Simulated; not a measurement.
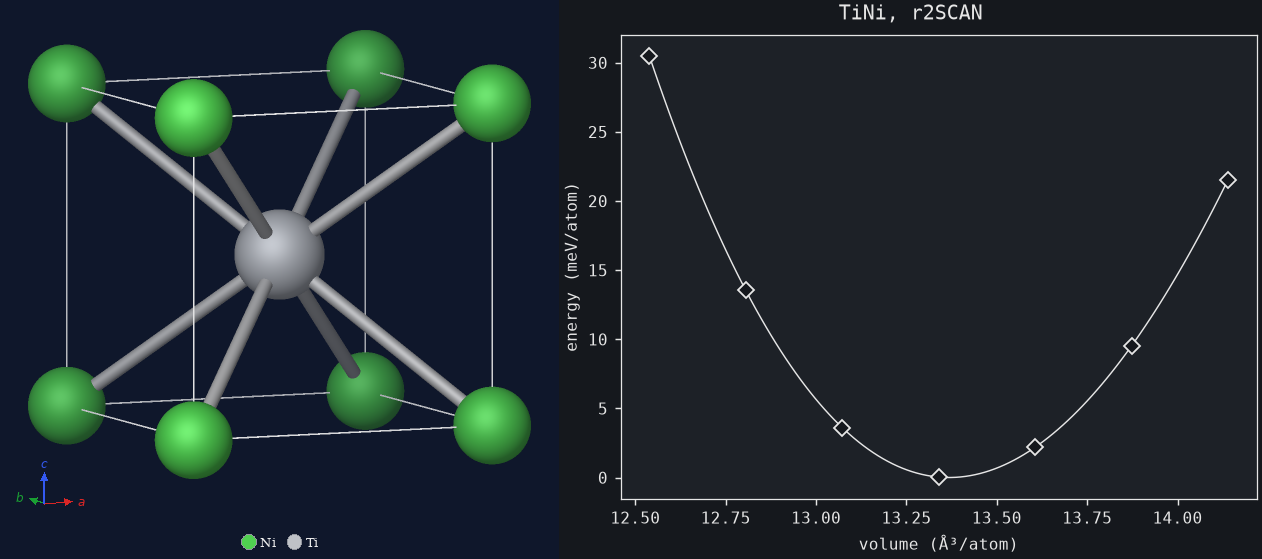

The picture above shows the energy against volume for TiNi, space group Pm-3m (No. 221). The conventional cell is drawn beside the plot.

Starting cell:
```cif
data_structure
_symmetry_space_group_name_H-M 'P 1'
_symmetry_Int_Tables_number 1
_cell_length_a 2.9881
_cell_length_b 2.9881
_cell_length_c 2.9881
_cell_angle_alpha 90.000
_cell_angle_beta 90.000
_cell_angle_gamma 90.000
_cell_volume 26.68
loop_
_atom_site_label
_atom_site_type_symbol
_atom_site_fract_x
_atom_site_fract_y
_atom_site_fract_z
_atom_site_occupancy
Ni1 Ni 0.00000 0.00000 0.00000 1
Ti1 Ti 0.50000 0.50000 0.50000 1
```

Calculation: plane-wave DFT, collinear spins; energies at scaled volumes of the given cell, shape and fractions fixed, counted from the fit's minimum, third-order Birch-Murnaghan fit. Level: r2SCAN, collinear spin.

```
       setting        value
        k mesh        9×9×9
   occupations  Fermi–Dirac
smearing width      0.05 eV
    potentials   built-in PAW
   wave cutoff       500 eV
density cutoff      2000 eV
```

This calculation gives: equilibrium volume 13.37 Å³/atom and bulk modulus 170 GPa.

Now the level changes from r2SCAN to PBEsol. The second calculation uses wave cutoff 420.0 eV. How do these quantities change?

The equilibrium volume falls from 13.37 to 13.10 Å³/atom (−2.0 %) and the bulk modulus rises from 170 to 176 GPa (+3.5 %).

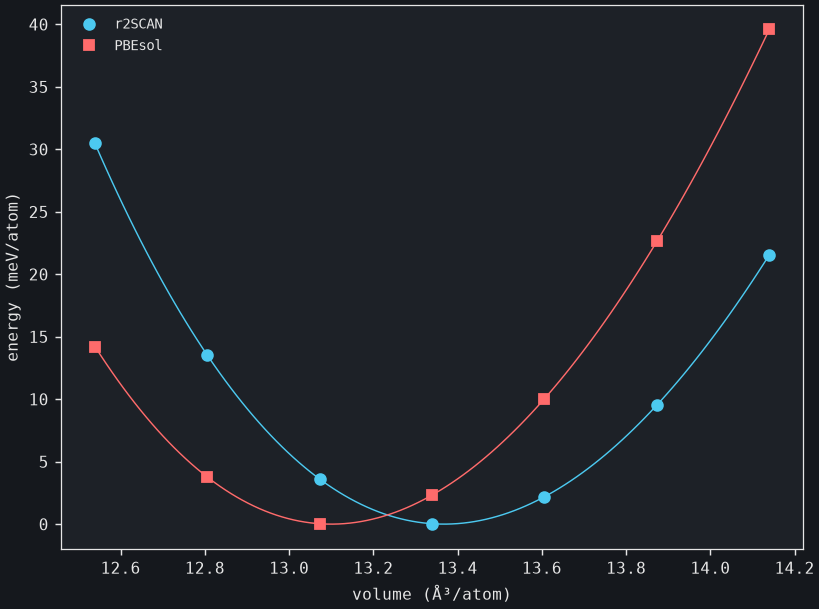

The two results together.

For r2SCAN, limits of the calculation: state may lie high.

V0 and the bulk modulus come from third-order Birch–Murnaghan fits.

Wall-clock times with 2 atoms in the input: PBEsol single point (7 runs), 2.6 to 3.4 s each; r2SCAN single point (7 runs), 8.8 to 29 s each; PBEsol equation of state, 20 s; r2SCAN equation of state, 89 s. They ran on 2 threads of Arm Neoverse V1. This isn't a like-for-like benchmark. The hosts were shared, so the times are rough. The program was a development build.
